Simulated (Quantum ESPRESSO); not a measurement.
# GaS (P6_3/mmc) in Quantum ESPRESSO: equation of state

Aim: energy against volume of GaS in PBE, for its equilibrium volume and stiffness.

All numbers are computed with Quantum ESPRESSO 7.5; they aren't measurements. Logs are shortened: lines on timing, memory, paths and dates and some standing lists are left out, and cuts for length are marked.

## Step 1: Starting point

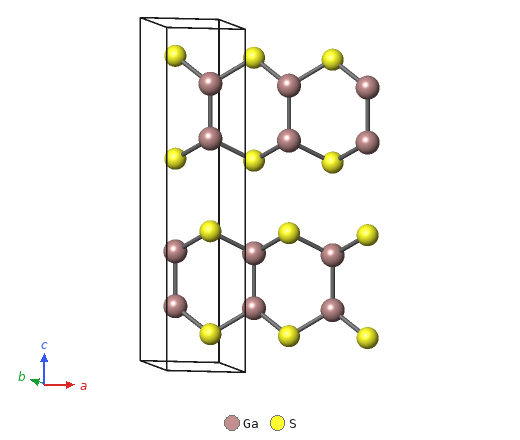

The structure, seen slightly off an axis (gallium pink, sulfur yellow).

## Step 2: Single point, PBE, 20.27 Å³/atom

The input, pw.in:

```
&CONTROL
  calculation = 'scf'
  prefix = 'pwscf'
  outdir = './tmp'
  pseudo_dir = './pseudo'
  tprnfor = .true.
  tstress = .true.
  disk_io = 'nowf'
/
&SYSTEM
  ibrav = 0
  nat = 8
  ntyp = 2
  ecutwfc = 70
  ecutrho = 560
  nbnd = 50
  occupations = 'smearing'
  smearing = 'fd'
  degauss = 0.00367493
/
&ELECTRONS
  conv_thr = 1.6d-09
  electron_maxstep = 120
  mixing_beta = 0.5
/
ATOMIC_SPECIES
Ga    69.7230 Ga.pbe-dn-kjpaw_psl.1.0.0.UPF
S     32.0600 s_pbe_v1.4.uspp.F.UPF
CELL_PARAMETERS angstrom
   3.5118161997    0.0000000000    0.0000000000
  -1.7559080999    3.0413220424    0.0000000000
   0.0000000000    0.0000000000   15.1835846851
ATOMIC_POSITIONS crystal
Ga     0.6666666667    0.3333333333    0.8300000000
Ga     0.3333333333    0.6666666667    0.3300000000
Ga     0.6666666667    0.3333333333    0.6700000000
Ga     0.3333333333    0.6666666667    0.1700000000
S      0.6666666667    0.3333333333    0.4000000000
S      0.3333333333    0.6666666667    0.9000000000
S      0.6666666667    0.3333333333    0.1000000000
S      0.3333333333    0.6666666667    0.6000000000
K_POINTS automatic
9 9 2 0 0 0
```

Potentials or basis: SSSP 1.3 efficiency PBE.

Command:

```sh
> OMP_NUM_THREADS=1 mpirun -n 2 pw.x -nk 2 -in pw.in > pw.out
```

pw.out:

```text
This program is part of the open-source Quantum ESPRESSO suite
     for quantum simulation of materials; please cite
         "P. Giannozzi et al., J. Phys.:Condens. Matter 21 395502 (2009);
         "P. Giannozzi et al., J. Phys.:Condens. Matter 29 465901 (2017);
         "P. Giannozzi et al., J. Chem. Phys. 152 154105 (2020);
     in publications or presentations arising from this work. More details at

     file Ga.pbe-dn-kjpaw_psl.1.0.0.UPF: wavefunction(s)  4S renormalized
     Message from routine setup:
     using ibrav=0 with symmetry is DISCOURAGED, use correct ibrav instead

     K-points division:     npool     =       2
     Subspace diagonalization in iterative solution of the eigenvalue problem:
     a serial algorithm will be used

     G-vector sticks info
     --------------------
     sticks:   dense  smooth     PW     G-vecs:    dense   smooth      PW
     Sum        1687     847    253               244591    86703   13535

     Using Slab Decomposition

     bravais-lattice index     =            0
     lattice parameter (alat)  =       6.6364  a.u.
     unit-cell volume          =    1094.3723 (a.u.)^3
     number of atoms/cell      =            8
     number of atomic types    =            2
     number of electrons       =        76.00
     number of Kohn-Sham states=           50
     kinetic-energy cutoff     =      70.0000  Ry
     charge density cutoff     =     560.0000  Ry
     scf convergence threshold =      1.6E-09
     mixing beta               =       0.5000
     number of iterations used =            8  plain     mixing
     Exchange-correlation=  SLA  PW   PBX  PBC
                           (   1   4   3   4   0   0   0)

     celldm(1)=   6.636371  celldm(2)=   0.000000  celldm(3)=   0.000000
     celldm(4)=   0.000000  celldm(5)=   0.000000  celldm(6)=   0.000000

     crystal axes: (cart. coord. in units of alat)
               a(1) = (   1.000000   0.000000   0.000000 )
               a(2) = (  -0.500000   0.866025   0.000000 )
               a(3) = (   0.000000   0.000000   4.323570 )

     reciprocal axes: (cart. coord. in units 2 pi/alat)
               b(1) = (  1.000000  0.577350 -0.000000 )
               b(2) = (  0.000000  1.154701  0.000000 )
               b(3) = (  0.000000 -0.000000  0.231290 )

     PseudoPot. # 1 for Ga read from file:
     Ga.pbe-dn-kjpaw_psl.1.0.0.UPF
     Pseudo is Projector augmented-wave + core cor, Zval = 13.0
     Generated using "atomic" code by A. Dal Corso  v.5.1
     Shape of augmentation charge: PSQ
     Using radial grid of 1205 points,  6 beta functions with:
                l(1) =   0
                l(2) =   0
                l(3) =   1
                l(4) =   1
                l(5) =   2
                l(6) =   2
     Q(r) pseudized with 0 coefficients

     PseudoPot. # 2 for S  read from file:
     s_pbe_v1.4.uspp.F.UPF
     Pseudo is Ultrasoft + core correction, Zval =  6.0
     Generated by new atomic code, or converted to UPF format
     Using radial grid of  907 points,  6 beta functions with:
                l(1) =   0
                l(2) =   0
                l(3) =   1
                l(4) =   1
                l(5) =   2
                l(6) =   2
     Q(r) pseudized with  8 coefficients,  rinner =    1.300   1.300   1.300
                                                       1.300   1.300

     atomic species   valence    mass     pseudopotential
     Ga               13.00    69.72300     Ga( 1.00)
     S                 6.00    32.06000     S ( 1.00)

     24 Sym. Ops., with inversion, found (12 have fractional translation)

   Cartesian axes

     site n.     atom                  positions (alat units)
         1        Ga     tau(   1) = (   0.5000000   0.2886751   3.5885635  )
         2        Ga     tau(   2) = (  -0.0000000   0.5773503   1.4267782  )
         3        Ga     tau(   3) = (   0.5000000   0.2886751   2.8967922  )
         4        Ga     tau(   4) = (  -0.0000000   0.5773503   0.7350070  )
         5        S      tau(   5) = (   0.5000000   0.2886751   1.7294282  )
         6        S      tau(   6) = (  -0.0000000   0.5773503   3.8912134  )
         7        S      tau(   7) = (   0.5000000   0.2886751   0.4323570  )
         8        S      tau(   8) = (  -0.0000000   0.5773503   2.5941423  )

     number of k points=    24  Fermi-Dirac smearing, width (Ry)=  0.0037
                       cart. coord. in units 2pi/alat
        k(    1) = (   0.0000000   0.0000000   0.0000000), wk =   0.0123457
        k(    2) = (   0.0000000   0.0000000  -0.1156452), wk =   0.0123457
        k(    3) = (   0.0000000   0.1283001   0.0000000), wk =   0.0740741
        k(    4) = (   0.0000000   0.1283001  -0.1156452), wk =   0.0740741
        k(    5) = (   0.0000000   0.2566001   0.0000000), wk =   0.0740741
        k(    6) = (   0.0000000   0.2566001  -0.1156452), wk =   0.0740741
[... 16 lines left out ...]
        k(   23) = (   0.3333333   0.5773503   0.0000000), wk =   0.0246914
        k(   24) = (   0.3333333   0.5773503  -0.1156452), wk =   0.0246914

     Dense  grid:   244591 G-vectors     FFT dimensions: (  50,  50, 240)

     Smooth grid:    86703 G-vectors     FFT dimensions: (  36,  36, 160)

     Initial potential from superposition of free atoms

     starting charge      75.9880, renormalised to      76.0000
     Starting wfcs are   52 randomized atomic wfcs
     Checking if some PAW data can be deallocated...

     Self-consistent Calculation

     iteration #  1     ecut=    70.00 Ry     beta= 0.50
     Davidson diagonalization with overlap
     ethr =  1.00E-02,  avg # of iterations =  4.8

     Threshold (ethr) on eigenvalues was too large:
     Diagonalizing with lowered threshold

     Davidson diagonalization with overlap
     ethr =  3.50E-04,  avg # of iterations =  7.7

     total energy              =   -1208.35830180 Ry
     estimated scf accuracy    <       0.27177993 Ry
[... 97 lines left out ...]
     iteration # 15     ecut=    70.00 Ry     beta= 0.50
     Davidson diagonalization with overlap
     ethr =  5.75E-12,  avg # of iterations =  2.5

     End of self-consistent calculation

          k = 0.0000 0.0000 0.0000 ( 10835 PWs)   bands (ev):

    -7.9719  -7.9511  -7.7912  -7.7835  -7.7835  -7.7833  -7.7833  -7.7290
    -7.7257  -7.7257  -7.7256  -7.7256  -7.6793  -7.6793  -7.6793  -7.6793
    -7.5186  -7.5186  -7.5184  -7.5184  -7.4607  -7.2579  -7.0348  -6.8384
    -0.1062   0.4454   2.2420   3.6166   5.4567   5.4567   5.5561   5.5561
     5.5769   5.5769   5.5933   5.6803   5.6803   7.1782   9.1802   9.8013
    10.1637  10.4299  11.8384  11.8384  11.9746  11.9746  12.9416  12.9416
    13.1624  13.1624
[... 223 lines left out ...]
    -8.1414  -8.1414  -8.0788  -8.0788  -7.8160  -7.8160  -7.7841  -7.7841
    -7.6880  -7.6880  -7.6594  -7.6594  -7.6551  -7.6551  -7.5656  -7.5656
    -7.5501  -7.5501  -7.3829  -7.3829  -5.1148  -5.1148  -4.9951  -4.9951
    -0.4449  -0.4449   0.3513   0.3513   1.8534   1.8534   2.3247   2.3247
     3.9881   3.9881   4.4274   4.4274   5.2266   5.2266   9.0418   9.0418
    10.4448  10.4448  11.7294  11.7294  12.1523  12.1523  14.0786  14.0786
    15.1445  15.1471

     the Fermi energy is     7.9065 ev

!    total energy              =   -1208.45355219 Ry
     estimated scf accuracy    <          1.3E-10 Ry
     smearing contrib. (-TS)   =      -0.00000000 Ry
     internal energy E=F+TS    =   -1208.45355219 Ry

     The total energy is F=E-TS. E is the sum of the following terms:
     one-electron contribution =    -525.99119786 Ry
     hartree contribution      =     328.73072414 Ry
     xc contribution           =    -186.97659218 Ry
     ewald contribution        =    -378.58587014 Ry
     one-center paw contrib.   =    -445.63061615 Ry

     convergence has been achieved in  15 iterations

     Forces acting on atoms (cartesian axes, Ry/au):

     atom    1 type  1   force =     0.00000000    0.00000000   -0.01881963
     atom    2 type  1   force =     0.00000000    0.00000000   -0.01881963
     atom    3 type  1   force =    -0.00000000   -0.00000000    0.01881963
     atom    4 type  1   force =     0.00000000    0.00000000    0.01881963
     atom    5 type  2   force =    -0.00000000    0.00000000    0.02266386
     atom    6 type  2   force =     0.00000000    0.00000000    0.02266386
     atom    7 type  2   force =    -0.00000000    0.00000000   -0.02266386
     atom    8 type  2   force =     0.00000000   -0.00000000   -0.02266386

     Total force =     0.058918     Total SCF correction =     0.000007

     Computing stress (Cartesian axis) and pressure

          total   stress  (Ry/bohr**3)                   (kbar)     P=       71.99
   0.00053134   0.00000000   0.00000000           78.16        0.00        0.00
   0.00000000   0.00053134   0.00000000            0.00       78.16        0.00
  -0.00000000  -0.00000000   0.00040546           -0.00       -0.00       59.64

=------------------------------------------------------------------------------=
   JOB DONE.
=------------------------------------------------------------------------------=
```

Run time: 7 min. Hardware: 2 MPI ranks of Arm Neoverse V1, shared host; peak memory 1.3 GiB.

What came out:

```yaml
Free_energy: -16441.8482 eV
Pressure: 7.2 GPa
Largest_force: 0.583 eV/Å
Band_gap_on_the_k_mesh: 1.51 eV, indirect (least direct gap 2.00 eV)
```

Caveat: an odd mesh through Γ misses points on the zone boundary, where band edges often lie; this functional lacks dispersion, which binds the layers, so pressure and spacing across them come out too large.

## Step 3: Single point, PBE, 20.70 Å³/atom

Edit pw.in of step 2 so:

```diff
@@ -29,5 +29,5 @@
 CELL_PARAMETERS angstrom
-   3.5118161997    0.0000000000    0.0000000000
-  -1.7559080999    3.0413220424    0.0000000000
-   0.0000000000    0.0000000000   15.1835846851
+   3.5365481146    0.0000000000    0.0000000000
+  -1.7682740573    3.0627405090    0.0000000000
+   0.0000000000    0.0000000000   15.2905148608
 ATOMIC_POSITIONS crystal
```

Potentials or basis: SSSP 1.3 efficiency PBE.

Command:

```sh
> OMP_NUM_THREADS=1 mpirun -n 2 pw.x -nk 2 -in pw.in > pw.out
```

It took 5.8 min on 2 MPI ranks of Arm Neoverse V1, shared host; peak memory 1.3 GiB.

The run converged. Its results:

* Free energy: -16441.9857 eV
* Pressure: 5.3 GPa
* Largest force: 0.402 eV/Å
* Band gap on the k mesh: 1.54 eV, indirect (least direct gap 1.88 eV)

Caveat: an odd mesh through Γ misses points on the zone boundary, where band edges often lie; this functional lacks dispersion, which binds the layers, so pressure and spacing across them come out too large.

(Part 1 of 2 ends here.)
